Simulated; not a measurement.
System: ScTaPb2O6.

Space group Fm-3m. The cell comes from a database of computed structures, not from a measurement.

```
Sc Ta Pb O
1.0
     8.21051    0.00000    0.00000
     0.00000    8.21051    0.00000
     0.00000    0.00000    8.21051
Sc Ta Pb O
4 4 8 24
Direct
  0.00000 0.00000 0.00000
  0.50000 0.50000 0.00000
  0.50000 0.00000 0.50000
  0.00000 0.50000 0.50000
  0.50000 0.00000 0.00000
  0.00000 0.50000 0.00000
  0.00000 0.00000 0.50000
  0.50000 0.50000 0.50000
  0.25000 0.25000 0.25000
  0.75000 0.75000 0.25000
  0.75000 0.25000 0.75000
  0.25000 0.75000 0.75000
  0.75000 0.25000 0.25000
  0.25000 0.75000 0.25000
  0.25000 0.25000 0.75000
  0.75000 0.75000 0.75000
  0.00000 0.00000 0.25618
  0.50000 0.50000 0.25618
  0.50000 0.00000 0.75618
  0.00000 0.50000 0.75618
  0.50000 0.00000 0.24382
  0.00000 0.50000 0.24382
  0.00000 0.00000 0.74382
  0.50000 0.50000 0.74382
  0.50000 0.24382 0.00000
  0.00000 0.74382 0.00000
  0.00000 0.24382 0.50000
  0.50000 0.74382 0.50000
  0.00000 0.25618 0.00000
  0.50000 0.75618 0.00000
  0.50000 0.25618 0.50000
  0.00000 0.75618 0.50000
  0.74382 0.00000 0.00000
  0.24382 0.50000 0.00000
  0.24382 0.00000 0.50000
  0.74382 0.50000 0.50000
  0.25618 0.00000 0.00000
  0.75618 0.50000 0.00000
  0.75618 0.00000 0.50000
  0.25618 0.50000 0.50000
```

Theory: DFT PBE, scalar-relativistic, plane waves, PAW.

**How does the converged density differ from a superposition of free atoms?**

O–Ta (2.00 Å): Δρ is +0.06 e/Å³ at the midpoint (inside or at the edge of a masked core, so read it with care). O–Sc (2.10 Å): Δρ is +0.07 e/Å³ at the midpoint (close to a masked core, so read it with care). Pb–Sc (3.56 Å): Δρ is −0.03 e/Å³ at the midpoint. Pb–Ta (3.56 Å): Δρ is −0.04 e/Å³ at the midpoint. Over the whole cell, outside the masked cores, the largest gain lies at the edge of the masked core of O, and the largest loss lies at the edge of the masked core of Ta. In all about 0.30 e an atom is rearranged against the free atoms. Bader charges: Sc +2.06, Ta +2.89, Pb +1.37 and O −1.28 e.

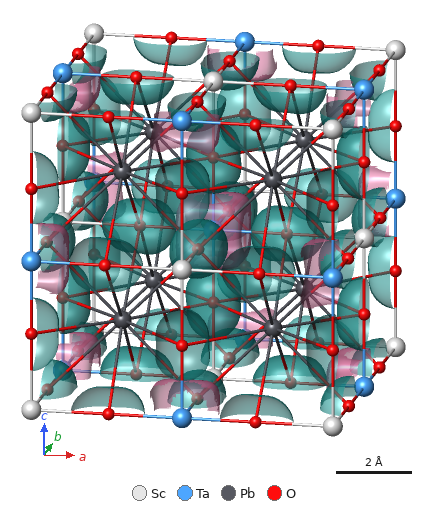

Computed deformation density: teal surfaces at +0.08 and pink ones at −0.08 e/Å³, in the conventional cell seen slightly off an axis (the regions close to the nuclei are left out).

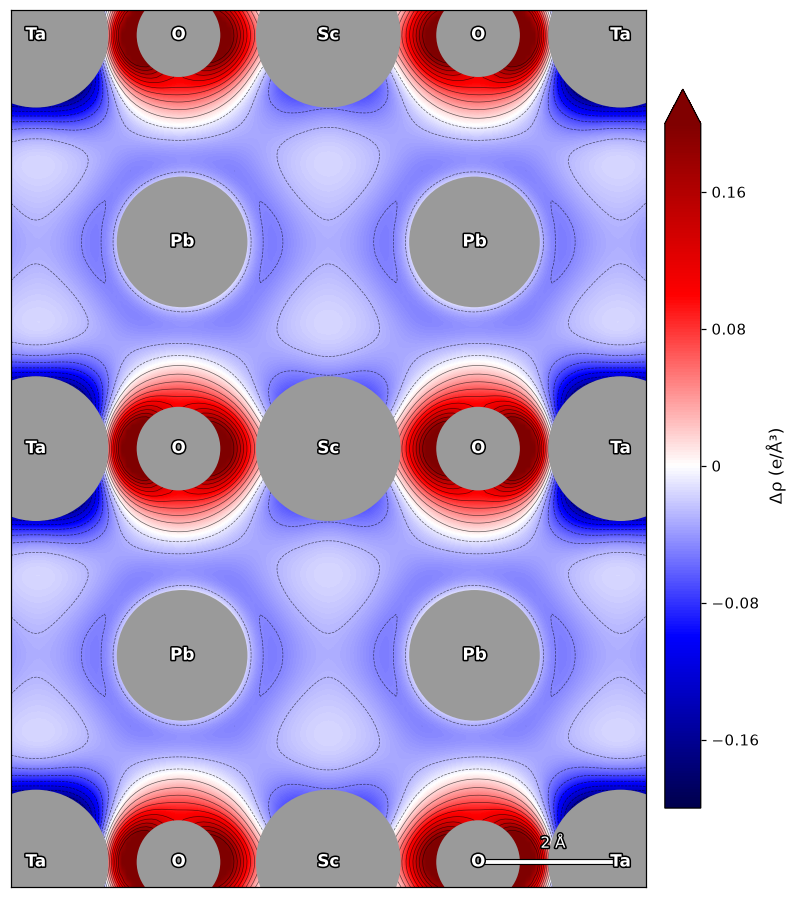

Computed deformation density: a map on the (011) plane of the conventional cell, with grey discs over the atomic cores.

Cores are masked to 1.0 Å (Sc), 1.0 Å (Ta), 0.9 Å (Pb) and 0.6 Å (O).

Core electrons are frozen (PAW), so the fields are smoothed inside the atomic spheres.

The run took 2 min on 2 threads of AMD EPYC (Zen 3), on a shared host, peak memory 0.54 GiB.
